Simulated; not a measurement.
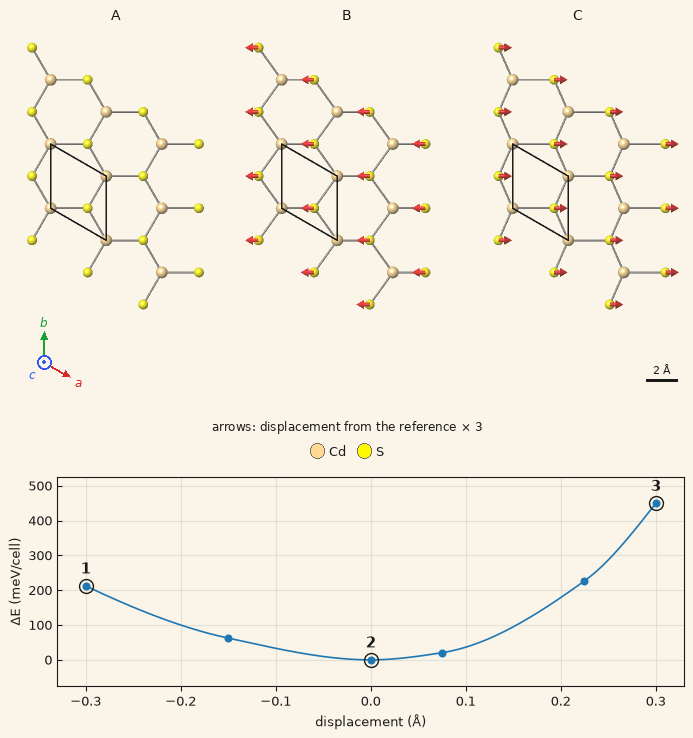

Energy scan for solid CdS (P3m1), in which the whole S sublattice is shifted rigidly, towards the nearest copy of atom 1 (Cd) at 2.461 Å, all else fixed. The frames are shuffled; the numbered points of the plot belong to them. Style: ball-and-stick. Shown: the cell of the calculation, repeated 2 × 2 × 1 with one cell outlined, along the c axis. Red arrows: displacements from the reference.

The calculation used DFT LDA, scalar-relativistic, plane waves, PAW. Set-up: plane-wave cutoff 420 eV; k-point mesh 9 × 9 × 6; occupations gaussian; smearing width 0.05 eV; no spin polarisation. Energies (free energies at the smearing named) are counted from the cell as listed in its source, which wasn't relaxed.

Which frame belongs to which numbered point?

Point 1 is frame C (the displacement −0.30 Å, 212 meV/cell); 2 is frame A (the displacement 0.00 Å, 0 meV/cell); 3 is frame B (the displacement 0.30 Å, 449 meV/cell). Of the computed points the lowest is at the displacement 0.00 Å, 0 meV/cell. A fit over the points gives a curvature at zero of about 7.1 eV/Å² per cell. The well is lopsided: at ±0.300 Å the energy is 2.1 times higher on the positive side. At the highest point the shortest interatomic distance is 2.16 Å, against 2.46 Å in the reference. The distortion takes the space group from P3m1 to Cm.

Run times: 6 of the runs behind this (LDA single point; inputs of 2 atoms) took 6.4 to 16 s of wall time each (median 14 s), on one thread (processor not recorded). The program was a development build.
